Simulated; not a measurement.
System: MgCu₂, space group Fd-3m (No. 227).

Structure:
```yaml
crystal:
  lattice:
    - [0.00000, 3.47910, 3.47910]
    - [3.47910, 0.00000, 3.47910]
    - [3.47910, 3.47910, 0.00000]
  atoms:
    - { symbol: Mg, position: [0.00000, 0.00000, 0.00000] }
    - { symbol: Mg, position: [0.25000, 0.25000, 0.25000] }
    - { symbol: Cu, position: [0.62500, 0.62500, 0.62500] }
    - { symbol: Cu, position: [0.12500, 0.62500, 0.62500] }
    - { symbol: Cu, position: [0.62500, 0.62500, 0.12500] }
    - { symbol: Cu, position: [0.62500, 0.12500, 0.62500] }
```

Method: volume, enthalpy and cell of a crystal along a series of hydrostatic pressures at zero temperature, keeping its symmetry; changes are against the given cell; the k mesh follows the cell and the gap; plane waves with PAW datasets, Γ-centred k mesh. Level: r2SCAN, no spin polarisation.

```
                        setting     value
                    wave cutoff    500 eV
                    occupations  Gaussian
        k mesh at zero pressure  10×10×10
smearing width at zero pressure    0.1 eV
```

The change of b equals the change of a; the change of c equals the change of a.

Describe the result: the volume change and change of a against applied pressure. The applied pressure takes the values −1, 0, 1, 4, 12, 25, 50, 90 GPa.

The volume change falls from 1.01 % at applied pressure −1 GPa to −30.99 % at 90 GPa. The change of a falls from 0.34 % at applied pressure −1 GPa to −11.63 % at 90 GPa. The solid is metallic at every point.

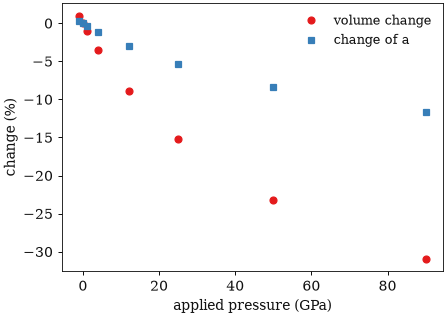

Limits of the calculation: far from the equilibrium volume.

Time and hardware: 8 timed runs behind this (inputs of 6 atoms) took 64 s to 2.2 min of wall time each (median 1.8 min), on one thread of Arm Neoverse V1 or Arm Neoverse V2. Among them: r2SCAN cell relaxation, 2.1 min. Launch command: `dft run input.yaml --threads 1 --pin off --max-ram 2560MiB --backend cpu --events-out ev --progress --plain --runs-dir out`. The hosts were shared, so the times are rough. The program was a development build.
